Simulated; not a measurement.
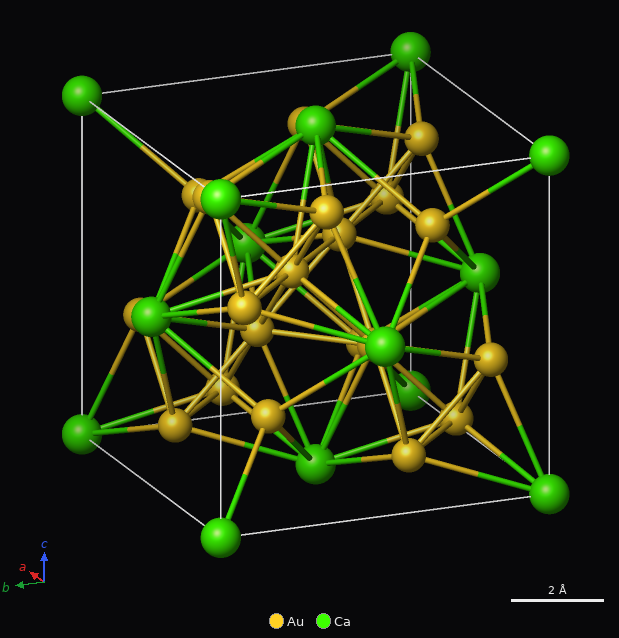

A ball-and-stick picture of a crystal structure, seen from a general direction. Thin lines show the conventional unit cell, with boundary atoms drawn in all their periodic places.

What can be read from this drawing?

The material is CaAu5. It belongs to space group F-43m (No. 216) and has a face-centred cubic lattice. There are 24 atoms in the cell: 4 Ca, 20 Au. The neighbours of Ca are 16 Au at about 3.2 to 3.4 Å. The bonds build a three-dimensional framework.

The model is a structure as deposited in the Crystallography Open Database, scaled to 101.7 % of the listed volume; its atoms and cell weren't optimised. It went into a calculation with the program.

Run time: the run behind this (6 atoms in its input) took 51 s of wall time on one thread (processor not recorded). The program was a development build.
